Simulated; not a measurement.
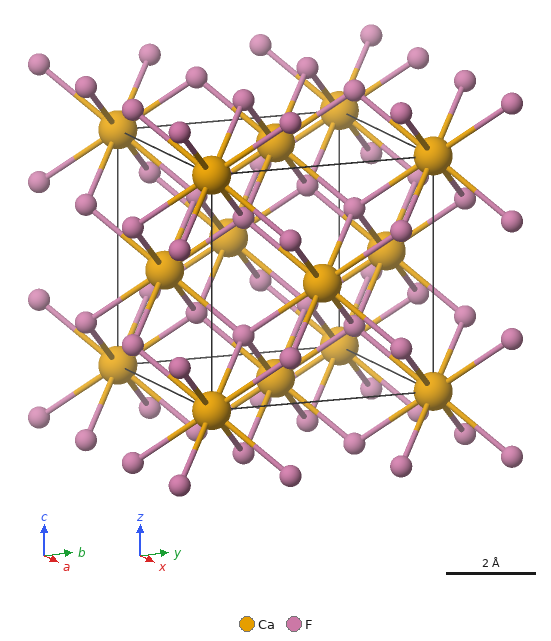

Energy scan for a crystal of CaF2 (Fm-3m), in which the cell is strained equally along x and y and separately along z, with the atoms kept at their fractional coordinates. x, y and z are the Cartesian axes of the input. The picture shows the reference cell. The picture is a ball-and-stick view of the conventional cell (4 times the calculation's cell), seen slightly off an axis. Lengths and directions refer to the drawn axes.

Theory: DFT r2SCAN, scalar-relativistic, plane waves, PAW. (plane-wave cutoff 500 eV; k-point mesh 8 × 8 × 8; occupations gaussian; smearing width 0.05 eV; no spin polarisation). Energies (free energies at the smearing named) are counted from the cell as listed in its source, which wasn't relaxed.

Input file:
```yaml
crystal:
  lattice:
    - [0.0, 2.73125, 2.73125]
    - [2.73125, 0.0, 2.73125]
    - [2.73125, 2.73125, 0.0]
  atoms:
    - { symbol: Ca, position: [0.0, 0.0, 0.0] }
    - { symbol: F, position: [0.25, 0.25, 0.25] }
    - { symbol: F, position: [0.75, 0.75, 0.75] }
basis:
  ecutwfc: 500
kpoints:
  mp_grid: { grid: [8, 8, 8] }
hamiltonian:
  xc: r2scan
scf:
  occupations: { method: gaussian, width: 0.05 }
output:
  forces: true
  stress: true
  eigenvalues: true
```

Run as
```bash
dft run input.yaml --threads 1 --pin off --max-ram 2560MiB --backend cpu --events-out ev --progress --plain --runs-dir out
```

Q: Give the energy at each point on a grid with rows −0.080, −0.040, 0.000, 0.040, 0.080 and columns −0.080, −0.040, 0.000, 0.040, 0.080 (strain along x and y; strain along z).

A: Rows: strain along x and y; columns: strain along z; values in meV/atom.

|  | −0.080 | −0.040 | 0.000 | 0.040 | 0.080 |
| --- | --- | --- | --- | --- | --- |
| −0.080 | 257.3 | 173.1 | 124.5 | 106.3 | 114.6 |
| −0.040 | 104.4 | 48.8 | 24.0 | 25.0 | 48.4 |
| 0.000 | 43.4 | 8.1 | 0.0 | 14.4 | 48.0 |
| 0.040 | 51.8 | 30.4 | 33.5 | 56.6 | 96.5 |
| 0.080 | 112.1 | 99.8 | 110.0 | 138.2 | 181.5 |

In pairs of (strain along x and y; strain along z): the lowest computed point lies at (0.000, 0.000) (0.0 meV/atom), the highest at (−0.080, −0.080) (257.3 meV/atom). The valley is tilted: raising the in-plane strain is made harder by raising the strain along z. Over the ranges scanned the energy rises more along the first axis, the in-plane strain. The pressure runs from −12.6 GPa at (0.080, 0.080) to 36.2 GPa at (−0.080, −0.080).

As a map, interpolated between the computed points (dots):

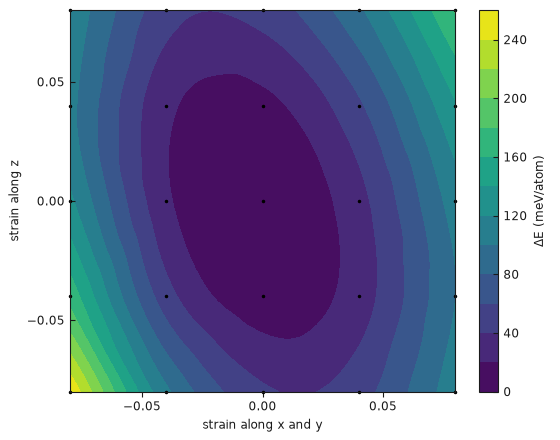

Cost: 25 of the runs behind this (r2SCAN single point; inputs of 3 atoms) took 2.6 to 12 s of wall time each (median 9.8 s), on one thread of Arm Neoverse V2 or Intel Xeon at 2.5 GHz (Skylake/Cascade Lake). The hosts were shared, so the times are rough. The program was a development build.
